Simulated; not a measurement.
# NbGeSb (001): surface energy and levels, part 4 of 4

Aim: for NbGeSb, find the bulk's equilibrium cell, then cut the (001) surface, relax it and get its surface energy and levels.

DFT PBE, scalar-relativistic, plane waves, PAW. The steps go on from the part before.

**7. Relaxing the (001) slab**

input.yaml reads:

```yaml
crystal:
  lattice:
    - [3.748829437, 0.0, 0.0]
    - [0.0, 3.748829437, 0.0]
    - [0.0, 0.0, 29.6780802738]
  atoms:
    - { symbol: Sb, position: [0.5, 0.0, 0.2527117634] }
    - { symbol: Nb, position: [0.0, 0.5, 0.2920175919] }
    - { symbol: Ge, position: [0.0, 0.0, 0.3604980776] }
    - { symbol: Ge, position: [0.5, 0.5, 0.3604980776] }
    - { symbol: Nb, position: [0.5, 0.0, 0.4289785633] }
    - { symbol: Sb, position: [0.0, 0.5, 0.4682843918] }
    - { symbol: Sb, position: [0.5, 0.0, 0.5317156082] }
    - { symbol: Nb, position: [0.0, 0.5, 0.5710214367] }
    - { symbol: Ge, position: [0.0, 0.0, 0.6395019224] }
    - { symbol: Ge, position: [0.5, 0.5, 0.6395019224] }
    - { symbol: Nb, position: [0.5, 0.0, 0.7079824081] }
    - { symbol: Sb, position: [0.0, 0.5, 0.7472882366] }
basis:
  ecutwfc: 420
kpoints:
  mp_grid: { grid: [9, 9, 1] }
hamiltonian:
  xc: pbe
scf:
  occupations: { method: gaussian, width: 0.1 }
output:
  forces: true
  eigenvalues: true
  write_density: true
  write_potential: true
  elf: true
  volumetric_format: npy
relax:
  adjacent_minimum: "off"
  f_tol: 0.02
  max_steps: 60
efield:
  axis: 3
  dipole_correction: true
```

Command:

```bash
dft run input.yaml --threads 2 --pin off --max-ram 5120MiB --backend cpu --events-out ev --progress --plain --runs-dir out
```

The log of the run:

```text
Warning: RAYON_NUM_THREADS=2 ignored (pool sized by the plan → 2); use --threads N
Engine: dft, aarch64-unknown-linux-gnu
Pseudopotentials: kind: paw
Pseudopotential: Sb, paw, valence charge 15, recommended cutoff 420 eV (normal), Sb.paw
Pseudopotential: Nb, paw, valence charge 13, recommended cutoff 420 eV (normal), Nb.paw
Pseudopotential: Ge, paw, valence charge 14, recommended cutoff 420 eV (normal), Ge.paw
Functional definition: PBE
  parameter kappa = 0.804
  parameter beta = 0.06672455060314922
  exchange = pbe_x(kappa = kappa, mu = beta*pi^2/3)
  correlation = pbe_c(beta = beta)
Crystal: 12 atoms, lattice volume = 417.087 Å³
Basis set: ecut = 420 eV, 8115 PW (Γ), exchange–correlation on 54×54×400 points (8 copies of the dense FFT grid, shifted against one another)
Bands: 101, of which v1, the nominal top of the filled ones, is band 84 counted from 1 (83 counted from 0)
Symmetry: 8 space group operations
k-points: 15 of 81
Non-local potential: Sb, projectors of the file, l = 0: 2, l = 1: 2, l = 2: 2, l = 3: 2
Non-local potential: Nb, projectors of the file, l = 0: 3, l = 1: 2, l = 2: 2, l = 3: 1
Non-local potential: Ge, projectors of the file, l = 0: 2, l = 1: 2, l = 2: 3, l = 3: 1
PAW form: soft (Blöchl's): semilocal exchange-correlation on the pseudo side does not see the compensation charge
PAW one-centre angular grid: Sb, 590 points (default); XC on 64 Gauss nodes
PAW one-centre angular grid: Nb, 590 points (default); XC on 64 Gauss nodes
PAW one-centre angular grid: Ge, 590 points (default); XC on 64 Gauss nodes
Initial density: superposition of atomic densities (neutral atoms: chi_scale 0, normalization atom), corrected by the library's trained network
Initial wavefunctions: pseudopotential atomic-orbital guess
Functional: x = pbe(κ = 0.804, μ = 0.2195149727645171), c = pbe(β = 0.06672455060314922)
SCF iter   1: F=—  HF=-61329.460180 eV  |F-HF|=—  |Δ(HF+E_count)|=         —  Δρ=3.10e-3  dr2=1.35e-1  ethr=1.77e-3  p=0.000 e·Å  D=2.14e-14 V/Å  ΔV_dip=-0.00 eV  dr2_dipole=7.82e-7  V_vac-E_F(+/−)=4.88/4.88 eV  ⟨swp⟩=8.3  Hψ=5982  notcnv=0
efield: sawtooth ramp at fractional position 0.9500 (placed from the atoms, in the widest stretch of the axis that holds none; the zero of the levels goes with the place), width 0.1000; the density the first Hamiltonian is built on has a dipole p = 0.000 e·Å; the dipole correction subtracts the counter field D = 2.14e-14 V/Å, which shifts the + side's vacuum level by -0.00 eV against the − side's; the planar-averaged density in the ramp window peaks in size at 7.3e-5 e/Å³
preconditioner: auto → LDOS  [metal: Δε(μ)=0.042 eV  Ē_g=6.561 eV  σ=0.100 eV  W_gap=0.23  n_scr=82 (ndim 8)  ℏωp=13.6 eV  f_vac=0.400  D(μ)=7.24/eV (n_scr^D=36)  β→1.0]
SCF iter   2: F=—  HF=-61329.462444 eV  |F-HF|=—  |Δ(HF+E_count)|=   2.26e-3  Δρ=7.97e-4  dr2=6.03e-3  ethr=8.01e-5  p=-0.000 e·Å  D=-5.67e-6 V/Å  ΔV_dip=0.00 eV  dr2_dipole=1.67e-6  V_vac-E_F(+/−)=4.72/4.72 eV  ⟨swp⟩=2.0  Hψ=2931  notcnv=0  defer=5
SCF iter   3: F=—  HF=-61329.461882 eV  |F-HF|=—  |Δ(HF+E_count)|=   5.63e-4  Δρ=4.84e-4  dr2=1.67e-3  ethr=3.59e-6  p=-0.000 e·Å  D=-7.81e-7 V/Å  ΔV_dip=0.00 eV  dr2_dipole=2.85e-8  V_vac-E_F(+/−)=4.70/4.70 eV  ⟨swp⟩=2.0  Hψ=2581  notcnv=0  defer=5
SCF iter   4: F=—  HF=-61329.461370 eV  |F-HF|=—  |Δ(HF+E_count)|=   5.11e-4  Δρ=1.09e-4  dr2=9.60e-5  ethr=9.92e-7  p=-0.000 e·Å  D=-1.04e-6 V/Å  ΔV_dip=0.00 eV  dr2_dipole=6.00e-10  V_vac-E_F(+/−)=4.70/4.70 eV  ⟨swp⟩=2.9  Hψ=2493  notcnv=0  defer=5
SCF iter   5: F=—  HF=-61329.461352 eV  |F-HF|=—  |Δ(HF+E_count)|=   1.87e-5  Δρ=3.46e-5  dr2=1.03e-5  ethr=5.71e-8  p=-0.000 e·Å  D=-6.37e-7 V/Å  ΔV_dip=0.00 eV  dr2_dipole=2.25e-11  V_vac-E_F(+/−)=4.70/4.70 eV  ⟨swp⟩=2.9  Hψ=2734  notcnv=0  defer=5
SCF iter   6: F=-61329.461354 eV  HF=-61329.461355 eV  |F-HF|=8.72e-7  |Δ(HF+E_count)|=   2.98e-6  Δρ=1.55e-5  dr2=1.78e-6  ethr=5.95e-9  p=-0.000 e·Å  D=-2.22e-7 V/Å  ΔV_dip=0.00 eV  dr2_dipole=6.05e-12  V_vac-E_F(+/−)=4.69/4.69 eV  ⟨swp⟩=20.4  Hψ=14633  notcnv=0
SCF 1 converged in 6 iterations: F = -61329.461354 eV  dr2 = 1.78e-6
relax step   1: F+E_penalty+E_count = -61329.46135368 eV  Δ(F+E_penalty+E_count) = +0.000e0 eV  max|allowed force component| = 3.729e-1 eV/Å  Δτ_max = 0.0000 Å  (6 SCF iters, dr2 threshold 1.00e-5 eV, accepted)
[... from here on, the SCF cycles and remarks between the steps are left out ...]
relax step   2: F+E_penalty+E_count = -61329.46054988 eV  Δ(F+E_penalty+E_count) = +8.038e-4 eV  max|allowed force component| = 4.300e-1 eV/Å  Δτ_max = 0.0503 Å  (6 SCF iters, dr2 threshold 8.69e-6 eV, rejected (line search))
relax step   3: F+E_penalty+E_count = -61329.47646421 eV  Δ(F+E_penalty+E_count) = -1.511e-2 eV  max|allowed force component| = 3.695e-2 eV/Å  Δτ_max = 0.0245 Å  (7 SCF iters, accepted)
relax step   4: F+E_penalty+E_count = -61329.47651507 eV  Δ(F+E_penalty+E_count) = -5.086e-5 eV  max|allowed force component| = 3.982e-2 eV/Å  Δτ_max = 0.0013 Å  (4 SCF iters, accepted)
relax step   5: F+E_penalty+E_count = -61329.47671635 eV  Δ(F+E_penalty+E_count) = -2.013e-4 eV  max|allowed force component| = 5.056e-2 eV/Å  Δτ_max = 0.0124 Å  (6 SCF iters, accepted)
relax step   6: F+E_penalty+E_count = -61329.47690272 eV  Δ(F+E_penalty+E_count) = -1.864e-4 eV  max|allowed force component| = 7.231e-4 eV/Å  Δτ_max = 0.0039 Å  (4 SCF iters, dr2 threshold 2.56e-6 eV, accepted)
relax step   7: F+E_penalty+E_count = -61329.47690361 eV  Δ(F+E_penalty+E_count) = -8.837e-7 eV  max|allowed force component| = 6.552e-4 eV/Å  Δτ_max = 0.0000 Å  (3 SCF iters, accepted)
WARN: The output density's exchange-correlation potential varies sharply where the density is thin. Do not read a vacuum level from v_tot or v_xc, or from such a field of the output density. On a cell that repeats whose density bears no net charge and no dipole along the vacuum's axis use v_es (v_loc + v_h of the components); under efield.dipole_correction with no amplitude use v_es + v_field, which holds any external_charges[].barrier, or the levels of the report's work_function block, which leave it out; under a non-zero efield.amplitude the vacuum is tilted and has no level; on a cell that repeats and bears such a dipole with no correction it is tilted too, and efield.dipole_correction with no amplitude gives each side of its ramp a level where efield: is served; in a cell that repeats whose density bears a net charge (total_charge, or a fill off its count) it is curved and has none; of a slab under crystal.periodic whose density bears no net charge use v_es, which has a level on each side, short of where the two are joined; of another it falls or rises all the way out and has none; of a slab beside external_charges read slab_vacuum_level instead, which it has where they leave it neutral. The grid or the basis barely resolves most such structure, and the values can differ between equally converged runs; as a rule a tighter scf.convergence.dr2_threshold does not remove it. Where the density itself ripples (under the LDA too) a higher basis.ecutwfc lessens it. The files hold the spikes' plane waves up to the density's cutoff. Files: v_tot_of_output_density and the like, and their columns of v_z.tsv (output.write_potential); v_xc_of_output_density and the like, and their columns of v_comp_z.tsv (output.write_potential_components). Measured: with its Gaussian average of σ = 0.25 Å subtracted twice, the exchange-correlation potential is over 0.1 eV at 4 of the grid points where the equally averaged density (valence and model cores) is under 1e-3 e/Å³, and 0.115 eV at the most among them, at an averaged density of 1.4e-8 e/Å³. The input density's (outcome.potential() and, of a run that writes arrays, v_tot and v_xc) is over 0.1 eV, so measured, at 6 points of its own thin density, 0.190 eV at the most. See output.write_potential in the manual, Limitations
SCF converged after 3 iterations
Free energy (F): -61329.476904 eV
Harris-Foulkes:  -61329.476904 eV  (|F-HF|=2.33e-8)
Internal energy: -61329.435098 eV  (E = F + TS)
E sigma→0 (E₀):  -61329.456001 eV
Entropy (-TS):   -0.041806 eV (-3.484 meV/atom)
Fermi energy:    6.201068 eV
Dipole field:    D = 0.000001 V/Å  (p = 0.000002 e·Å, saw-weighted, corrected)
Work function:   Φ+ = 4.7606 eV   Φ− = 4.7607 eV
Levels:          The Fermi level and band energies are counted from a zero that moves with the ramp; work functions are not
--- Per-component energies (eV) ---
  E_band       = -2523.844688
  E_kinetic    = 2851.129434
  E_local      = -198154.487493  (includes V_loc(G=0)·N_el)
  E_nonlocal   = 3609.930477
  E_hartree    = 97168.844052
  E_xc         = -1558.773159
  E_vxc        = -1496.854551  (∫ρ·V_xc dr)
  E_paw        = -38681.890730  (= ΣΔE_a)
  E_vpaw       = -3671.185557  (= ΣTr[D̂ρ^β])
  E_aug_tail   = 0.001256  (compensation charges beyond the density's cutoff)
  E_efield     = 0.000000  (sawtooth field / dipole correction)
  E_vefield    = 0.000000  (∫n·V_field dr)
  E_ewald      = 73435.811065
  E_smearing   = -0.041806  (= −TS)
  E_closure    = 0.000000  (closes the sum)
  Σ components = -61329.476904   (vs F -61329.476904, Δ=0.00e0)
--- Forces (eV/Å), atoms counted from 1 ---
  atom   1  Sb    -0.00000000     0.00000000     0.00031426
  atom   2  Nb    -0.00000000     0.00000000    -0.00001577
  atom   3  Ge    -0.00000000     0.00000000     0.00009376
  atom   4  Ge     0.00000000     0.00000000     0.00009376
  atom   5  Nb     0.00000000     0.00000000     0.00036918
  atom   6  Sb     0.00000000     0.00000000    -0.00065524
  atom   7  Sb    -0.00000000     0.00000000     0.00065513
  atom   8  Nb     0.00000000     0.00000000    -0.00036909
  atom   9  Ge     0.00000000     0.00000000    -0.00009358
  atom  10  Ge     0.00000000     0.00000000    -0.00009358
  atom  11  Nb     0.00000000     0.00000000     0.00001541
  atom  12  Sb    -0.00000000     0.00000000    -0.00031428
  max |Σ_I F_I| component: 3.23e-8 eV/Å
--- Band table (eV; the first three rows and the last of 15) ---
  k-point 0: bands = ["-48.9700", "-48.9699", "-48.9141", "-48.9141", "-25.0875", "-25.0875", "-25.0851", "-25.0851", "-25.0406", "-25.0341", "-25.0123", "-25.0121", "-24.9839", "-24.9839", "-24.9839", "-24.9839", "-22.8933", "-22.8836", "-22.8730", "-22.8730", "-22.8575", "-22.8421", "-22.8325", "-22.8310", "-22.8100", "-22.8100", "-22.1061", "-22.1061", "-22.1017", "-22.1017", "-22.0885", "-22.0885", "-22.0811", "-22.0811", "-22.0810", "-22.0810", "-18.5628", "-18.5628", "-18.4615", "-18.4615", "-18.3456", "-18.3456", "-18.3297", "-18.3297", "-18.3297", "-18.3297", "-18.2712", "-18.2712", "-18.2445", "-18.2445", "-18.2445", "-18.2445", "-18.1975", "-18.1975", "-18.1772", "-18.1772", "-6.4322", "-6.0747", "-5.5306", "-3.6222", "-3.4900", "-2.8257", "0.9419", "1.8485", "1.8594", "2.0857", "2.8141", "3.0655", "3.0655", "3.1492", "3.1492", "3.7666", "3.8259", "4.1008", "4.1008", "4.1772", "4.6937", "5.6057", "5.6057", "5.8124", "5.8658", "5.8658", "6.4272", "6.5185", "6.5185", "6.5781", "6.7236", "6.7295", "6.7495", "6.9732", "6.9735", "7.9723", "8.0696", "8.0696", "8.1211", "8.5699", "8.5699", "9.4019", "10.4336", "10.4336", "10.5586"]
[... 3 lines left out ...]
--- Relaxed structure (7 steps of the walk, 6 accepted, 0 SCFs on fresh bases) ---
  F+E_penalty+E_count = -61329.47690361 eV   max|allowed force component| = 6.552e-4 eV/Å
  atoms:
    - { symbol: Sb, position: [0.49999999999999994, 0.0, 0.2514988233153212] }
    - { symbol: Nb, position: [2.1004542770048222e-34, 0.49999999999999994, 0.292679226550217] }
    - { symbol: Ge, position: [-1.4957375042620326e-34, 0.0, 0.3603243749345873] }
    - { symbol: Ge, position: [0.49999999999999994, 0.49999999999999994, 0.3603243749345873] }
    - { symbol: Nb, position: [0.49999999999999994, 0.0, 0.4290197046295885] }
    - { symbol: Sb, position: [-9.819958212239104e-35, 0.49999999999999994, 0.4685430383996983] }
    - { symbol: Sb, position: [0.49999999999999994, 0.0, 0.5314569609571138] }
    - { symbol: Nb, position: [-4.682541381857884e-35, 0.49999999999999994, 0.5709802946152632] }
    - { symbol: Ge, position: [4.548754485233373e-36, 0.0, 0.6396756241388007] }
    - { symbol: Ge, position: [0.49999999999999994, 0.49999999999999994, 0.6396756241388007] }
    - { symbol: Nb, position: [0.49999999999999994, 0.0, 0.7073207752632579] }
    - { symbol: Sb, position: [5.592292278904559e-35, 0.49999999999999994, 0.7485011781227633] }
```

Wall time 5.5 min (2 threads of Arm Neoverse V1, shared host); peak memory 1.1 GiB.

The steps of the relaxation:

```
step  energy from step 1 (eV/cell)  largest force component (eV/Å)
   1                        0.0000                          0.3729
   2                        0.0008                          0.4300
   3                       -0.0151                          0.0369
   4                       -0.0152                          0.0398
   5                       -0.0154                          0.0506
   6                       -0.0155                          0.0007
   7                       -0.0156                          0.0007
```

Step 1 is the start. Step 2 was tried and not accepted.

This gives work function 4.76 eV.

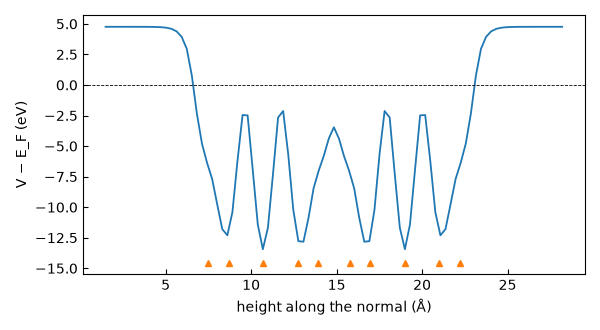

Plane-averaged electrostatic potential energy of an electron across the slab, counted from the Fermi level; triangles mark the atomic planes. The flat parts are the vacuum levels.

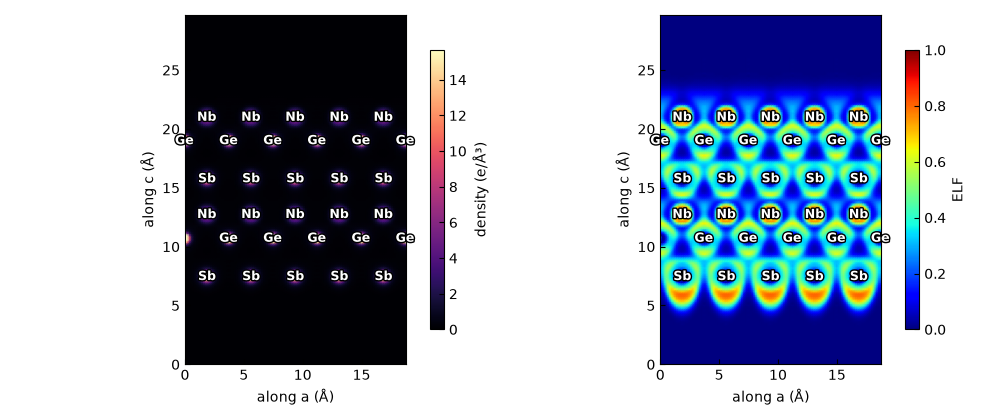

Density (left) and ELF (right) in a lattice plane of the grid's cell (edges 3.75 and 29.68 Å, at 0.000 of the third edge), which holds Sb and Ge and Nb. Only atoms in the plane are labelled; the density scale stops at 15.67 e/Å³. Both are smooth fields of the valence electrons: close to the nuclei they are not physical.

Maxima of ELF outside the ion cores: 0.80 beside Sb, off the lines to its neighbours, 1.5 Å from Sb; 0.65 beside Ge, off the lines to its neighbours, 1.3 Å from Ge; 0.61 on the Sb–Nb line, 1.4 Å from Sb.

**8. Surface energy and levels of (001)**

γ = (E_slab − N E_bulk) / (2A); here N = 12 and A = 14.05 Å².

|  | as cut | relaxed |
| --- | --- | --- |
| surface energy, mean of both faces | 0.89 J/m² | 0.88 J/m² |
| work function | 4.69 eV | 4.76 eV |
| dipole along +c (e·Å/cell) | 0.000 | 0.000 |

Spacings of the planes, from the bottom up:

```tsv
plane	atoms	spacing to the next, as cut (Å)	relaxed (Å)	change (%)	rumpling (Å)
1	Sb	1.167	1.222	+4.8	0.000
2	Nb	2.032	2.008	-1.2	0.000
3	Ge2	2.032	2.039	+0.3	0.000
4	Nb	1.167	1.173	+0.6	0.000
5	Sb	1.883	1.867	-0.8	0.000
6	Sb	1.167	1.173	+0.6	0.000
7	Nb	2.032	2.039	+0.3	0.000
8	Ge2	2.032	2.008	-1.2	0.000
9	Nb	1.167	1.222	+4.8	0.000
10	Sb				0.000
```

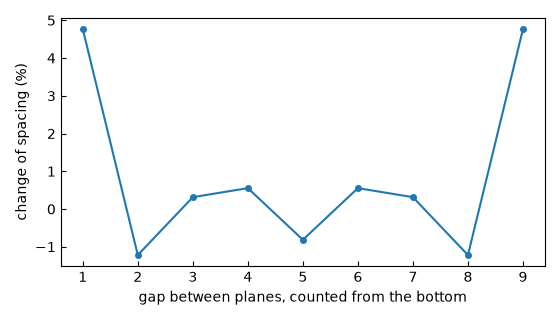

Change of each interlayer spacing on relaxation.

**9. Summary of results**

This closing draws on all 4 parts. Changes of volume or cell count from the first structure of part 1.

| quantity | value |
| --- | --- |
| bulk: relaxed cell | a = 3.749 Å, b = 3.749 Å, c = 8.280 Å, α = 90.00°, β = 90.00°, γ = 90.00° |
| bulk: space group (0.01 Å) | P4/nmm (No. 129) |
| bulk: volume | 19.39 Å³/atom |
| bulk: formation energy (elements from runs with the same settings, not shown) | -0.33 eV/atom |
| surface energy, (001), cut with Sb on top | 0.88 J/m² |
| work function, (001), cut with Sb on top | 4.76 eV |

**Reading.** The bulk's relaxed volume is 1.0 % larger than at the start. On (001) the top spacing expands by 4.8 %, and relaxation gains 0.008 J/m² a face. Spin-orbit coupling is left out for Sb.
